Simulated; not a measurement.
Structure data:

```xyz
2
Lattice="3.1110 0.0000 0.0000 -1.5555 2.6942 0.0000 0.0000 0.0000 5.0930" Properties=species:S:1:pos:R:3 pbc="T T T"
Li    0.0000    1.7961    1.2732
Li    1.5555    0.8981    3.8197
```

Q: Characterise the structure given above.

A: The element is lithium. The atoms follow space group P6_3/mmc (No. 194); the Bravais lattice is primitive hexagonal. The prototype is hexagonal close-packed (Mg type). The cell holds two atoms.

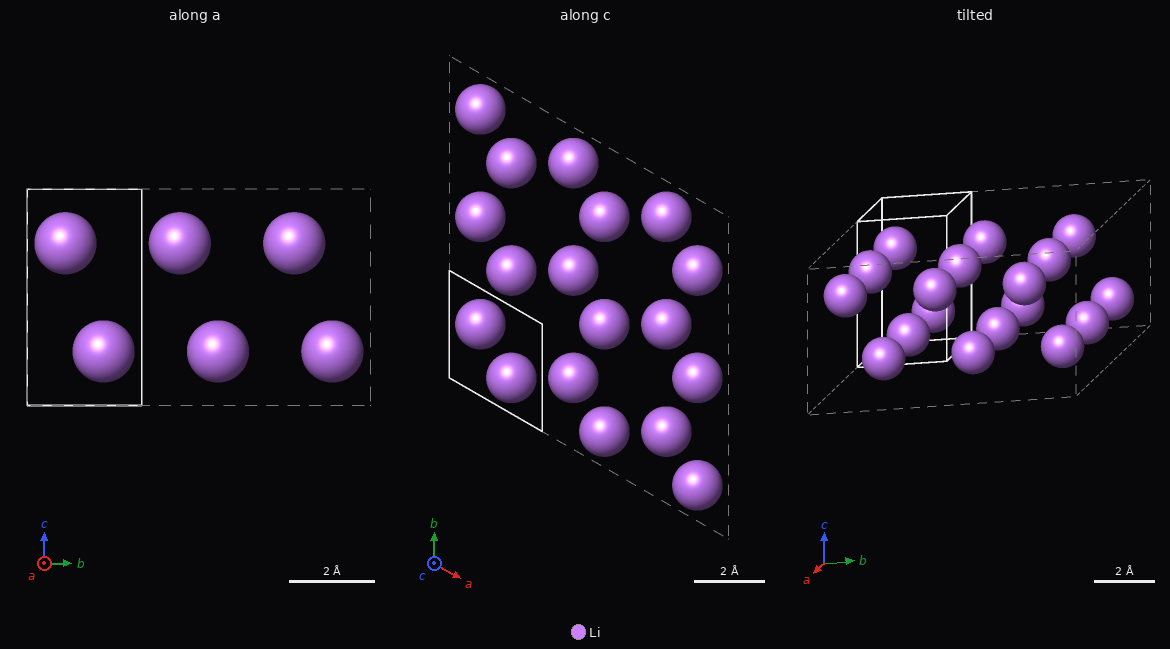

View along the a axis, along the c axis and slightly off an axis, drawn as a spheres-only model. A block of 3×3×1 cells is shown, with one conventional unit cell in solid outline.

The structure comes from a measured structure from the Crystallography Open Database. Earlier steps of the study may have refined or changed the cell and positions. It was set up as input for a calculation with the program.

Timing: the LDA single point behind this (2 atoms in its input) lasted 0.06 s of wall time on one thread (processor not recorded). Command: `dft run input.yaml --threads 1 --pin off --max-ram 1331MiB --backend cpu --events-out ev --progress --plain --runs-dir out`. The program was a development build.
